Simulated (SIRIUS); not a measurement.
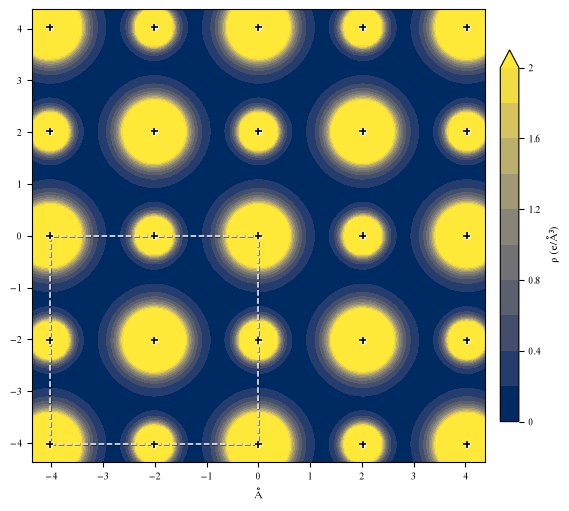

The total electron density on a plane through atoms (crosses mark nuclei in the plane).

Method: Kohn-Sham DFT of a periodic cell, PBEsol, all-electron FP-LAPW in SIRIUS 7.12.0.

Candidates:
A. TiSi, a = 3.80 Å, b = 3.61 Å, c = 4.28 Å, α = 90.00°, β = 90.00°, γ = 90.00°. Space group Amm2; a cell that goes back to a database of computed crystals (as listed there, or changed since), not necessarily the ambient phase.
B. LiBr, a = 5.50 Å, b = 5.50 Å, c = 5.50 Å, α = 90.00°, β = 90.00°, γ = 90.00°. Space group Fm-3m.
C. LiF, a = 4.03 Å, b = 4.03 Å, c = 4.03 Å, α = 90.00°, β = 90.00°, γ = 90.00°. Space group Fm-3m.

Which system is this?

Answer. Candidate C: LiF on the (001) plane of the conventional cell, which holds F and Li. Li–F (2.01 Å): ρ at the midpoint is about 0.27 e/Å³.

Run times: 3 timed runs behind this (PBEsol single point; inputs of 2 atoms) took 31 to 72 s of wall time each, on one thread of Arm Neoverse V1 or Intel Xeon Platinum 8488C (Sapphire Rapids). The hosts were shared, so the times are rough.
